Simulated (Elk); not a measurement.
## Single-point calculation of Ho2C (part 2 of 2)

Ho2C (3 atoms in the cell); DFT, LDA (Perdew-Wang), all-electron APW+lo, Dirac cores, scalar-relativistic bands, spin-polarised (Elk 11.2.3 (patched build)); R·Gmax 7.5, 8×8×8 k-mesh, collinear spins. The structure derives from a Materials Project entry. It belongs to a series of runs on one base structure; here: magnetic structure factors without spin-orbit coupling, Elk.

**INFO.OUT, continued**
```
┌──────────────────┐
│ Loop number : 39 │
└──────────────────┘

Energies :
 Fermi                       :     0.25424483911775
 sum of occupied eigenvalues :     -15509.147192656
 electron kinetic            :      27804.350155480
 core electron kinetic       :      27163.940018145
 Coulomb                     :     -52550.629841027
 Coulomb potential           :     -42606.893812567
 nuclear-nuclear             :     -2133.3760698846
 electron-nuclear            :     -58263.274229630
 Hartree                     :      7846.0204584876
 Madelung                    :     -31247.182934743
 xc potential                :     -706.18244382639
 xc effective B-field        :    -0.42109171926972
 external B-field            :      0.0000000000000
 exchange                    :     -518.56948353363
 correlation                 :     -13.921690771575
 electron entropic           :    -0.13564245983673E-02
 total energy                :     -25278.772216277
 (external B-field energy excluded from total)

Charges :
 core                        :    94.00000000
 valence                     :    46.00000000
 interstitial                :    5.346903087
 muffin-tins (core leakage)
  species : 1 (Ho)
   atom 1                    :    64.93707626     (  0.1293119746E-04)
   atom 2                    :    64.93707626     (  0.1293119746E-04)
  species : 2 (C)
   atom 1                    :    4.778944396     (  0.1156345335E-04)
 total in muffin-tins        :    134.6530969
 total calculated charge     :    139.9992508
 total charge                :    140.0000000
 error                       :   0.7491843684E-03

Moments :
 interstitial                :   0.1238373025
 muffin-tins
  species : 1 (Ho)
   atom 1                    :    3.674723771
   atom 2                    :    3.674723771
  species : 2 (C)
   atom 1                    :   0.4590182084E-01
 total in muffin-tins        :    7.395349362
 total moment                :    7.519186665

┌──────────────────────────────┐
│ Self-consistent loop stopped │
└──────────────────────────────┘

Wrote STATE.OUT
```

**File SYMCRYS.OUT**
```
(translation vectors and rotation matrices are in lattice coordinates)

  12 : nsymcrys

Crystal symmetry :    1
 spatial translation :
   0.000000000       0.000000000       0.000000000
 spatial rotation :
   1   0   0
   0   1   0
   0   0   1
 global spin rotation :
   1   0   0
   0   1   0
   0   0   1

Crystal symmetry :    2
 spatial translation :
   0.000000000       0.000000000       0.000000000
 spatial rotation :
  -1   0   0
   0  -1   0
   0   0  -1
 global spin rotation :
   1   0   0
   0   1   0
   0   0   1

Crystal symmetry :    3
 spatial translation :
   0.000000000       0.000000000       0.000000000
 spatial rotation :
   0  -1   0
  -1   0   0
   0   0  -1
 global spin rotation :
   1   0   0
   0   1   0
   0   0   1

Crystal symmetry :    4
 spatial translation :
   0.000000000       0.000000000       0.000000000
 spatial rotation :
   0  -1   0
   0   0  -1
  -1   0   0
 global spin rotation :
   1   0   0
   0   1   0
   0   0   1

Crystal symmetry :    5
 spatial translation :
   0.000000000       0.000000000       0.000000000
 spatial rotation :
   0   0  -1
  -1   0   0
   0  -1   0
 global spin rotation :
   1   0   0
   0   1   0
   0   0   1

Crystal symmetry :    6
 spatial translation :
   0.000000000       0.000000000       0.000000000
 spatial rotation :
   0   0  -1
   0  -1   0
  -1   0   0
 global spin rotation :
   1   0   0
   0   1   0
   0   0   1

Crystal symmetry :    7
 spatial translation :
   0.000000000       0.000000000       0.000000000
 spatial rotation :
   0   0   1
   0   1   0
   1   0   0
 global spin rotation :
   1   0   0
   0   1   0
   0   0   1

Crystal symmetry :    8
 spatial translation :
   0.000000000       0.000000000       0.000000000
 spatial rotation :
   0   0   1
   1   0   0
   0   1   0
 global spin rotation :
   1   0   0
   0   1   0
   0   0   1

Crystal symmetry :    9
 spatial translation :
   0.000000000       0.000000000       0.000000000
 spatial rotation :
   0   1   0
   0   0   1
   1   0   0
 global spin rotation :
   1   0   0
   0   1   0
   0   0   1

Crystal symmetry :   10
 spatial translation :
   0.000000000       0.000000000       0.000000000
 spatial rotation :
   0   1   0
   1   0   0
   0   0   1
 global spin rotation :
   1   0   0
   0   1   0
   0   0   1

Crystal symmetry :   11
 spatial translation :
   0.000000000       0.000000000       0.000000000
 spatial rotation :
   1   0   0
   0   0   1
   0   1   0
 global spin rotation :
   1   0   0
   0   1   0
   0   0   1

Crystal symmetry :   12
 spatial translation :
   0.000000000       0.000000000       0.000000000
 spatial rotation :
  -1   0   0
   0   0  -1
   0  -1   0
 global spin rotation :
   1   0   0
   0   1   0
   0   0   1
```

**File EVALCORE.OUT**
```
Species :    1 (Ho), atom :    1
 n =  1, l =  0, k =  1 :   -2035.122815
 n =  2, l =  0, k =  1 :   -340.0163723
 n =  2, l =  1, k =  1 :   -323.7063775
 n =  2, l =  1, k =  2 :   -292.2497792
 n =  3, l =  0, k =  1 :   -75.70522325
 n =  3, l =  1, k =  1 :   -68.55710616
 n =  3, l =  1, k =  2 :   -61.98963917
 n =  3, l =  2, k =  2 :   -49.69525086
 n =  3, l =  2, k =  3 :   -48.25919496
 n =  4, l =  0, k =  1 :   -14.69488798
 n =  4, l =  1, k =  1 :   -11.85695807
 n =  4, l =  1, k =  2 :   -10.37326328
 n =  4, l =  2, k =  2 :   -5.692271189
 n =  4, l =  2, k =  3 :   -5.422438641

Species :    1 (Ho), atom :    2
 n =  1, l =  0, k =  1 :   -2035.122815
 n =  2, l =  0, k =  1 :   -340.0163723
 n =  2, l =  1, k =  1 :   -323.7063775
 n =  2, l =  1, k =  2 :   -292.2497792
 n =  3, l =  0, k =  1 :   -75.70522325
 n =  3, l =  1, k =  1 :   -68.55710616
 n =  3, l =  1, k =  2 :   -61.98963917
 n =  3, l =  2, k =  2 :   -49.69525086
 n =  3, l =  2, k =  3 :   -48.25919496
 n =  4, l =  0, k =  1 :   -14.69488798
 n =  4, l =  1, k =  1 :   -11.85695807
 n =  4, l =  1, k =  2 :   -10.37326328
 n =  4, l =  2, k =  2 :   -5.692271189
 n =  4, l =  2, k =  3 :   -5.422438641

Species :    2 (C), atom :    1
 n =  1, l =  0, k =  1 :   -9.360807111
```

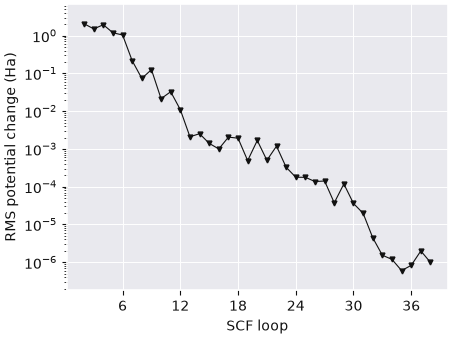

Figure 1. Convergence of the self-consistent field: RMS potential change against the SCF loop. The residual falls unevenly and jumps up by a factor of two or more 5 times on the way down.

This output came from the following input.

**Input file (elk.in)**
```
tasks
  0
  195
  196

xctype
  3

rgkmax
  7.5

gmaxvr
  14.0

lmaxapw
  9

lmaxo
  7

lmaxi
  2

nrmtscf
  1.5

nempty
  14

epspot
  1e-06

epsengy
  1e-05

maxscl
  160

lradstp
  4

swidth
  0.0011025

hmaxvr
  7.0

reducebf
  0.5

spinpol
  .true.

sppath
  './'

avec
  3.37272112711 1.94724145063 11.46253131904
  -3.37272112711 1.94724145063 11.46253131904
  0.00000000000 -3.89448290128 11.46253131904

atoms
  2
  'Ho.in'
  2
  0.739747090000 0.739747090000 0.739747090000   0.00000 0.00000 -0.50000
  0.260252910000 0.260252910000 0.260252910000   0.00000 0.00000 -0.50000
  'C.in'
  1
  0.000000000000 0.000000000000 0.000000000000   0.00000 0.00000 0.00000

ngridk
  8 8 8
```

**Species file Ho.in**
```
 'Ho'                                       : spsymb
 'holmium'                                  : spname
  -67.0000                                  : spzn
   300649.5814                              : spmass
  0.244339E-06    2.5900    51.3086    700    : rminsp, rmt, rmaxsp, nrmt
  20                                        : nstsp
   1   0   1   2.00000  T                   : nsp, lsp, ksp, occsp, spcore
   2   0   1   2.00000  T
   2   1   1   2.00000  T
   2   1   2   4.00000  T
   3   0   1   2.00000  T
   3   1   1   2.00000  T
   3   1   2   4.00000  T
   3   2   2   4.00000  T
   3   2   3   6.00000  T
   4   0   1   2.00000  T
   4   1   1   2.00000  T
   4   1   2   4.00000  T
   4   2   2   4.00000  T
   4   2   3   6.00000  T
   4   3   3   6.00000  F
   4   3   4   5.00000  F
   5   0   1   2.00000  F
   5   1   1   2.00000  F
   5   1   2   4.00000  F
   6   0   1   2.00000  F
   1                                        : apword
    0.1500   0  F                           : apwe0, apwdm, apwve
   0                                        : nlx
   7                                        : nlorb
   0   2                                    : lorbl, lorbord
    0.1500   0  F                           : lorbe0, lorbdm, lorbve
    0.1500   1  F
   1   2                                    : lorbl, lorbord
    0.1500   0  F                           : lorbe0, lorbdm, lorbve
    0.1500   1  F
   2   2                                    : lorbl, lorbord
    0.1500   0  F                           : lorbe0, lorbdm, lorbve
    0.1500   1  F
   3   2                                    : lorbl, lorbord
    0.1500   0  F                           : lorbe0, lorbdm, lorbve
    0.1500   1  F
   3   2                                    : lorbl, lorbord
    0.1500   0  F                           : lorbe0, lorbdm, lorbve
   -0.1044   0  T
   0   2                                    : lorbl, lorbord
    0.1500   0  F                           : lorbe0, lorbdm, lorbve
   -1.8527   0  T
   1   2                                    : lorbl, lorbord
    0.1500   0  F                           : lorbe0, lorbdm, lorbve
   -0.9014   0  T
```

**Species file C.in**
```
 'C'                                        : spsymb
 'carbon'                                   : spname
  -6.00000                                  : spzn
   21894.16674                              : spmass
  0.816497E-06    1.6700    39.9481    300    : rminsp, rmt, rmaxsp, nrmt
   4                                        : nstsp
   1   0   1   2.00000  T                   : nsp, lsp, ksp, occsp, spcore
   2   0   1   2.00000  F
   2   1   1   1.00000  F
   2   1   2   1.00000  F
   1                                        : apword
    0.1500   0  F                           : apwe0, apwdm, apwve
   0                                        : nlx
   3                                        : nlorb
   0   2                                    : lorbl, lorbord
    0.1500   0  F                           : lorbe0, lorbdm, lorbve
    0.1500   1  F
   1   2                                    : lorbl, lorbord
    0.1500   0  F                           : lorbe0, lorbdm, lorbve
    0.1500   1  F
   0   2                                    : lorbl, lorbord
    0.1500   0  F                           : lorbe0, lorbdm, lorbve
   -0.5012   0  T
```

Launched with:
```bash
OMP_NUM_THREADS=2 elk
```

**Key numbers**

- outcome: converged
- space group (tolerance 0.01 Å): R-3m (166)
- total energy: −25278.772216 hartree
- Fermi energy: 0.254245 hartree
- hardware: 2 threads of Intel Xeon (Granite Rapids), 32 GiB of memory available, shared host
- wall time: 4 min (CPU time 7.7 min)
- peak memory: 0.19 GiB

The electronic state found may not be the lowest one.
